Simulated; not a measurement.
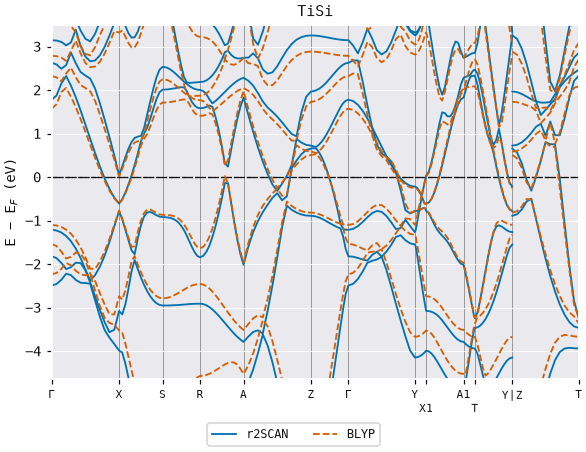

Band structures of TiSi, space group Amm2 (No. 38), 2 atoms in the primitive cell (a = 3.80 Å, b = 2.80 Å, c = 2.80 Å, α = 80.36°, β = 90.00°, γ = 90.00°), by two methods on the same cell. Each is counted from its own Fermi level.

What changes from one method to the other?

Both give a metal. Levels within 1 eV of the Fermi level in either run differ by 0.08 eV on average and by 0.21 eV at most (between Z and T). Filled levels 1 to 5 eV under it lie 0.26 eV deeper on average in r2SCAN than in BLYP.

Settings. r2SCAN: built-in PAW, no spin polarisation, no spin-orbit coupling, 7×10×10 k mesh, 500 eV cutoff, Fermi-Dirac smearing of 0.05 eV. BLYP: built-in PAW, no spin polarisation, no spin-orbit coupling, 7×10×10 k mesh, 420 eV cutoff, Fermi-Dirac smearing of 0.05 eV.

In reduced coordinates of the cell that was run, X is (0, 0.428, −0.428), S is (0, 0, −0.5), R is (−0.5, 0, −0.5), A is (−0.5, 0.428, −0.428), Z is (−0.5, 0, 0), Y is (0, −0.5, −0.5), X1 is (0, −0.428, −0.572), A1 is (−0.5, −0.428, −0.572) and T is (−0.5, −0.5, −0.5). Bands are joined in order of energy. The cell is at 6 GPa in BLYP and −2 GPa in r2SCAN. The PAW data sets were made with another functional. The cell comes from a database of computed structures, and whether it is the stable form of this composition wasn't checked.

Wall times with 2 atoms in the input: BLYP band structure, 5.4 s; r2SCAN band structure, 14 s. They ran on 2 threads of Arm Neoverse V1. Launch command: `dft run input.yaml --threads 2 --pin off --max-ram 5632MiB --backend cpu --events-out ev --progress --plain --runs-dir out`. Each time covers all that its run computed. The hosts were shared with other jobs. The program was a development build.
